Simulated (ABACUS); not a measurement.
# Ge: geometry relaxation (part 2 of 2)

Continued. System: Ge (I4₁/amd, 2 atoms in the cell). Method: Kohn-Sham DFT of a periodic cell, PBEsol, PseudoDojo NC SR 0.4.1 PBE standard, no spin polarisation (ABACUS 3.10.1); cutoff 1360.57 eV, 10×10×10 k-mesh, fermi-dirac of 0.05 eV. The structure derives from a Materials Project entry.

Geometry of the input (Å; fractional positions):
```
-2.5745  2.5745  1.3974
2.5745  -2.5745  1.3974
2.5745  2.5745  -1.3974
Ge 0.5000  0.5000  0.0000
Ge 0.2500  0.7500  0.5000
```

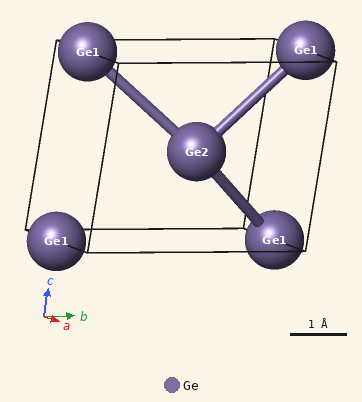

Figure 1. The geometry at step 1 of the log (ball-and-stick view of the reduced cell, seen slightly off an axis; atoms are numbered from 1 in the order of the input).

## Log, continued
```
 LCAO ALGORITHM --------------- ION=   1  ELEC=   6--------------------------------

 Density error is 3.35471945785e-07
----------------------------------------------------------
     Energy           Rydberg                 eV
----------------------------------------------------------
 E_KohnSham     -356.3652579414      -4848.5980772431
 E_Harris       -356.3652314867      -4848.5977173081
 E_Fermi        0.9058823010         12.3251610112
----------------------------------------------------------

 LCAO ALGORITHM --------------- ION=   1  ELEC=   7--------------------------------

 Density error is 6.82169587728e-08
----------------------------------------------------------
     Energy           Rydberg                 eV
----------------------------------------------------------
 E_KohnSham     -356.3652579415      -4848.5980772444
 E_KS(sigma->0) -356.3650296983      -4848.5949718366
 E_Harris       -356.3652648190      -4848.5981708169
 E_band         -13.8479538299       -188.4110777277
 E_one_elec     -135.8797081745      -1848.7382737497
 E_Hartree      89.9808598299        1224.2524046263
 E_xc           -86.3830840066       -1175.3021533023
 E_Ewald        -224.0828691040      -3048.8038440030
 E_entropy(-TS) -0.0004564864        -0.0062108157
 E_descf        0.0000000000         0.0000000000
 E_exx          0.0000000000         0.0000000000
 E_Fermi        0.9058824715         12.3251633309
----------------------------------------------------------

 charge density convergence is achieved
 final etot is -4848.5980772 eV
 EFERMI = 12.325163331 eV

 STATE ENERGY(eV) AND OCCUPATIONS    NSPIN == 1
[... levels at 102 further k points ...]

 correction force for each atom along direction 1 is 9.85496e-15
 correction force for each atom along direction 2 is -2.60330e-14
 correction force for each atom along direction 3 is -1.87003e-15
------------------------------------------------------------------------------------------
 TOTAL-FORCE (eV/Angstrom)
------------------------------------------------------------------------------------------
                       Ge1         0.0000000000         0.0000000000         0.0000000000
                       Ge2         0.0000000000         0.0000000000         0.0000000000
------------------------------------------------------------------------------------------

----------------------------------------------------------------
 TOTAL-STRESS (KBAR)
----------------------------------------------------------------
         4.2530751937        -0.0000000000         0.0000000000
        -0.0000000000         4.2530751937        -0.0000000000
         0.0000000000         0.0000000000         5.0657837624
----------------------------------------------------------------
 TOTAL-PRESSURE: 4.523978 KBAR

 Largest gradient in force is 0.000000 eV/A.
 Threshold is 0.005000 eV/A.

 Largest gradient in stress is 5.065784 kbar.
 Threshold is 1.000000 kbar.

 Relaxation is not converged yet!
CARTESIAN COORDINATES ( UNIT =       7.369630667700 Bohr ).
    atom                   x                   y                   z     mag                  vx                  vy                  vz
tauc_Ge1            0.0000000000        0.0000000000        0.3593749304  0.0000        0.0000000000        0.0000000000        0.0000000000
tauc_Ge2            0.6617756442        0.0000000000        0.1796874652  0.0000        0.0000000000        0.0000000000        0.0000000000

                          Volume (Bohr^3) = 251.980248
                             Volume (A^3) = 37.339576

 Lattice vectors: (Cartesian coordinate: in unit of a_0)
            -0.661776           +0.661776           +0.359375
            +0.661776           -0.661776           +0.359375
            +0.661776           +0.661776           -0.359375
 Reciprocal vectors: (Cartesian coordinate: in unit of 2 pi/a_0)
            +0.000000           +0.755543           +1.391305
            +0.755543           +0.000000           +1.391305
            +0.755543           +0.755543           +0.000000

 -------------------------------------------
 STEP OF RELAXATION : 2
 -------------------------------------------

[... set-up of the moved cell ...]

 LCAO ALGORITHM --------------- ION=   2  ELEC=   1--------------------------------

 Density error is 0.000120604648
----------------------------------------------------------
     Energy           Rydberg                 eV
----------------------------------------------------------
 E_KohnSham     -356.3652715544      -4848.5982624577
 E_Harris       -356.3626653947      -4848.5628038357
 E_Fermi        0.8962668860         12.1943365783
----------------------------------------------------------

[... 3 further cycles ...]
 LCAO ALGORITHM --------------- ION=   2  ELEC=   5--------------------------------

 Density error is 0.000000021584
----------------------------------------------------------
     Energy           Rydberg                 eV
----------------------------------------------------------
 E_KohnSham     -356.3652715673      -4848.5982626325
 E_KS(sigma->0) -356.3650414500      -4848.5951317267
 E_Harris       -356.3652716204      -4848.5982633556
 E_band         -14.0921637436       -191.7337240625
 E_one_elec     -136.8104207370      -1861.4012678005
 E_Hartree      90.3177780333        1228.8364119524
 E_xc           -86.3736754978       -1175.1741439736
 E_Ewald        -223.4984931313      -3040.8530009993
 E_entropy(-TS) -0.0004602345        -0.0062618114
 E_descf        0.0000000000         0.0000000000
 E_exx          0.0000000000         0.0000000000
 E_Fermi        0.8962523079         12.1941382329
----------------------------------------------------------

 charge density convergence is achieved
 final etot is -4848.59826263246 eV
 EFERMI = 12.19413823286 eV

 STATE ENERGY(eV) AND OCCUPATIONS    NSPIN == 1
[... levels at 102 further k points ...]

 correction force for each atom along direction 1 is 0.000000
 correction force for each atom along direction 2 is 0.000000
 correction force for each atom along direction 3 is 0.000000
------------------------------------------------------------------------------------------
 TOTAL-FORCE (eV/Angstrom)
------------------------------------------------------------------------------------------
                       Ge1         0.0000000000         0.0000000000         0.0000000000
                       Ge2         0.0000000000         0.0000000000         0.0000000000
------------------------------------------------------------------------------------------

----------------------------------------------------------------
 TOTAL-STRESS (KBAR)
----------------------------------------------------------------
        -1.8117134689         0.0000000000        -0.0000000000
         0.0000000000        -1.8117134689         0.0000000000
         0.0000000000         0.0000000000        -1.3166453807
----------------------------------------------------------------
 TOTAL-PRESSURE: -1.646691 KBAR

 Largest gradient in force is 0.000000 eV/A.
 Threshold is 0.005000 eV/A.

 Largest gradient in stress is 1.811713 kbar.
 Threshold is 1.000000 kbar.

 Relaxation is not converged yet!
CARTESIAN COORDINATES ( UNIT =       7.369630667700 Bohr ).
    atom                   x                   y                   z     mag                  vx                  vy                  vz
tauc_Ge1            0.0000000000        0.0000000000        0.3589947603  0.0000        0.0000000000        0.0000000000        0.0000000000
tauc_Ge2            0.6611876124        0.0000000000        0.1794973802  0.0000        0.0000000000        0.0000000000        0.0000000000

                          Volume (Bohr^3) = 251.266557
                             Volume (A^3) = 37.233818

 Lattice vectors: (Cartesian coordinate: in unit of a_0)
            -0.661188           +0.661188           +0.358995
            +0.661188           -0.661188           +0.358995
            +0.661188           +0.661188           -0.358995
 Reciprocal vectors: (Cartesian coordinate: in unit of 2 pi/a_0)
            +0.000000           +0.756215           +1.392778
            +0.756215           +0.000000           +1.392778
            +0.756215           +0.756215           +0.000000

 -------------------------------------------
 STEP OF RELAXATION : 3
 -------------------------------------------

[... set-up of the moved cell ...]

 LCAO ALGORITHM --------------- ION=   3  ELEC=   1--------------------------------

 Density error is 0.000164348402
----------------------------------------------------------
     Energy           Rydberg                 eV
----------------------------------------------------------
 E_KohnSham     -356.3652763670      -4848.5983279366
 E_Harris       -356.3687958342      -4848.6462127441
 E_Fermi        0.8997110529         12.2411968727
----------------------------------------------------------

[... 3 further cycles ...]
 LCAO ALGORITHM --------------- ION=   3  ELEC=   5--------------------------------

 Density error is 0.000000029325
----------------------------------------------------------
     Energy           Rydberg                 eV
----------------------------------------------------------
 E_KohnSham     -356.3652763906      -4848.5983282568
 E_KS(sigma->0) -356.3650469590      -4848.5952066806
 E_Harris       -356.3652763194      -4848.5983272883
 E_band         -14.0039392725       -190.5333685518
 E_one_elec     -136.4737144244      -1856.8201433970
 E_Hartree      90.1958255954        1227.1771639114
 E_xc           -86.3770730082       -1175.2203694741
 E_Ewald        -223.7098556902      -3043.7287361447
 E_entropy(-TS) -0.0004588631        -0.0062431525
 E_descf        0.0000000000         0.0000000000
 E_exx          0.0000000000         0.0000000000
 E_Fermi        0.8997311370         12.2414701312
----------------------------------------------------------

 charge density convergence is achieved
 final etot is -4848.59832825678 eV
 EFERMI = 12.24147013120 eV

 STATE ENERGY(eV) AND OCCUPATIONS    NSPIN == 1
 1/102 kpoint (Cartesian) = 0.00000 0.00000 0.00000 (1071 pws)
       1     -12.394817       0.002000
       2     -12.343960       0.002000
       3     -12.318838       0.002000
       4     -12.311947       0.002000
       5     -12.207264       0.002000
       6     -12.207264       0.002000
       7     -12.200905       0.002000
       8     -12.200905       0.002000
       9     -12.143415       0.002000
      10     -12.077832       0.002000
      11      -1.067466       0.002000
      12       8.085757       0.002000
      13       9.866668       0.002000
      14       9.866668       0.002000
      15      15.489922       0.000000
      16      19.999578       0.000000
      17      19.999578       0.000000
      18      20.376929       0.000000

 2/102 kpoint (Cartesian) = 0.07562 0.00000 -0.13928 (1067 pws)
       1     -12.390771       0.016000
       2     -12.330824       0.016000
       3     -12.313732       0.016000
       4     -12.296235       0.016000
       5     -12.217358       0.016000
       6     -12.215448       0.016000
       7     -12.202083       0.016000
       8     -12.201629       0.016000
       9     -12.145695       0.016000
      10     -12.082067       0.016000
      11      -0.837688       0.016000
      12       7.761343       0.016000
      13       9.859735       0.016000
      14      10.644369       0.016000
      15      16.000235       0.000000
      16      18.270391       0.000000
      17      18.732224       0.000000
      18      19.527538       0.000000

 3/102 kpoint (Cartesian) = 0.15124 0.00000 -0.27856 (1056 pws)
       1     -12.378932       0.016000
       2     -12.300447       0.016000
       3     -12.300399       0.016000
       4     -12.265701       0.016000
       5     -12.237230       0.016000
       6     -12.219097       0.016000
       7     -12.211043       0.016000
       8     -12.208537       0.016000
       9     -12.152190       0.016000
      10     -12.092579       0.016000
      11      -0.118451       0.016000
      12       7.448322       0.016000
      13       9.923279       0.016000
      14      12.240696       0.008062
      15      14.983438       0.000000
      16      16.008677       0.000000
      17      17.273623       0.000000
      18      18.175676       0.000000

 4/102 kpoint (Cartesian) = 0.22686 0.00000 -0.41783 (1053 pws)
       1     -12.364200       0.016000
       2     -12.287510       0.016000
       3     -12.280379       0.016000
       4     -12.265122       0.016000
       5     -12.254065       0.016000
       6     -12.224622       0.016000
       7     -12.205023       0.016000
       8     -12.180706       0.016000
       9     -12.161878       0.016000
      10     -12.105799       0.016000
      11       1.078195       0.016000
      12       7.437838       0.016000
      13      10.176713       0.016000
      14      11.521953       0.016000
      15      13.303125       0.000000
      16      14.622868       0.000000
      17      16.845624       0.000000
      18      17.180025       0.000000

 5/102 kpoint (Cartesian) = 0.30249 0.00000 -0.55711 (1047 pws)
       1     -12.352662       0.016000
       2     -12.291404       0.016000
       3     -12.289940       0.016000
       4     -12.270931       0.016000
       5     -12.249873       0.016000
       6     -12.236363       0.016000
       7     -12.172339       0.016000
       8     -12.171829       0.016000
       9     -12.146500       0.016000
      10     -12.117520       0.016000
      11       2.703331       0.016000
      12       7.125820       0.016000
      13       9.394568       0.016000
      14      10.593937       0.016000
      15      11.390048       0.016000
      16      15.335176       0.000000
      17      15.847426       0.000000
      18      17.174299       0.000000

 6/102 kpoint (Cartesian) = 0.37811 0.75622 0.69639 (1086 pws)
       1     -12.346996       0.008000
       2     -12.302835       0.008000
       3     -12.296327       0.008000
       4     -12.267352       0.008000
       5     -12.243383       0.008000
       6     -12.240998       0.008000
       7     -12.177615       0.008000
       8     -12.148867       0.008000
       9     -12.145616       0.008000
      10     -12.117905       0.008000
      11       4.130025       0.008000
      12       5.792759       0.008000
      13       9.531204       0.008000
      14      10.201300       0.008000
      15      10.850850       0.008000
      16      14.674347       0.000000
      17      15.860974       0.000000
      18      17.709399       0.000000

[... levels at 96 further k points ...]

 correction force for each atom along direction 1 is 0.000000
 correction force for each atom along direction 2 is -0.000000
 correction force for each atom along direction 3 is -0.000000
------------------------------------------------------------------------------------------
 TOTAL-FORCE (eV/Angstrom)
------------------------------------------------------------------------------------------
                       Ge1         0.0000000000         0.0000000000         0.0000000000
                       Ge2         0.0000000000         0.0000000000         0.0000000000
------------------------------------------------------------------------------------------

----------------------------------------------------------------
 TOTAL-STRESS (KBAR)
----------------------------------------------------------------
         0.3591358316         0.0000000000         0.0000000000
         0.0000000000         0.3591358316         0.0000000000
        -0.0000000000         0.0000000000         0.9632328351
----------------------------------------------------------------
 TOTAL-PRESSURE: 0.560501 KBAR

 Largest gradient in force is 0.000000 eV/A.
 Threshold is 0.005000 eV/A.

 Largest gradient in stress is 0.963233 kbar.
 Threshold is 1.000000 kbar.

 Relaxation is converged!

 --------------------------------------------
 !FINAL_ETOT_IS -4848.5983282567776769 eV
 --------------------------------------------
```

## Trajectory as extended XYZ (Å, eV, eV/Å), 3 frames, from step=0 to step=2
```
2
Lattice="-2.5745 2.5745 1.3974 2.5745 -2.5745 1.3974 2.5745 2.5745 -1.3974" Properties=species:S:1:pos:R:3:forces:R:3 step=0 energy=-4848.59808 pressure_GPa=0.45
Ge    0.0000    0.0000    1.3974    0.0000   0.0000   0.0000
Ge    2.5745    0.0000    0.6987    0.0000   0.0000   0.0000
2
Lattice="-2.5808 2.5808 1.4015 2.5808 -2.5808 1.4015 2.5808 2.5808 -1.4015" Properties=species:S:1:pos:R:3:forces:R:3 step=1 energy=-4848.59826 pressure_GPa=-0.16
Ge    0.0000    0.0000    1.4015    0.0000   0.0000   0.0000
Ge    2.5808    0.0000    0.7008    0.0000   0.0000   0.0000
2
Lattice="-2.5785 2.5785 1.4000 2.5785 -2.5785 1.4000 2.5785 2.5785 -1.4000" Properties=species:S:1:pos:R:3:forces:R:3 step=2 energy=-4848.59833 pressure_GPa=0.06
Ge    0.0000    0.0000    1.4000    0.0000   0.0000   0.0000
Ge    2.5785    0.0000    0.7000    0.0000   0.0000   0.0000
```

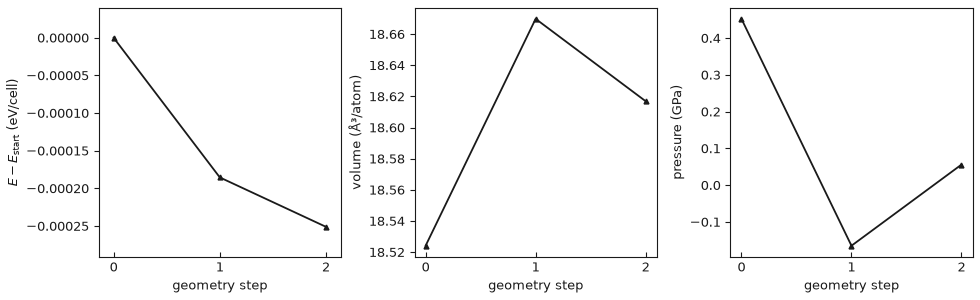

Figure 2. Progress of the relaxation, step by step (steps are counted from 0). The energy falls by 0.3 meV per cell of the calculation in 2 geometry steps. All forces vanish by symmetry, so only the cell relaxes. The pressure goes from 0.45 to 0.06 GPa. The atoms keep their places relative to the cell (all moves are under 0.005 Å). Cell: a = b 5.149 → 5.157 Å (+0.2 %), c 2.795 → 2.800 Å (+0.2 %). Volume +0.5 %. Among the contacts that change: Ge1–Ge1 2.795 → 2.800 Å, Ge1–Ge2 2.668 → 2.672 Å. The space group stays I4_1/amd (No. 141). (Atoms are counted from 1 in the order of the input.)

## Summary

| quantity | value |
| --- | --- |
| outcome | converged |
| space group (tolerance 0.01 Å) | I4₁/amd (141) |
| electrons treated | 28 |
| free energy | −4848.5983 eV |
| Fermi energy | 12.241 eV |
| pressure | 0.06 GPa |
| final volume | 37.23 Å³ |
| largest force (length of the vector) at the end | under 0.001 eV/Å |
| final cell | a = 3.906 Å, b = 3.906 Å, c = 3.906 Å, α = 97.38°, β = 97.38°, γ = 137.99° |
| hardware | 4 threads of Intel Xeon (Emerald Rapids), 16 GiB of memory available, shared host |

Points of doubt noted for this run: home made orbitals.
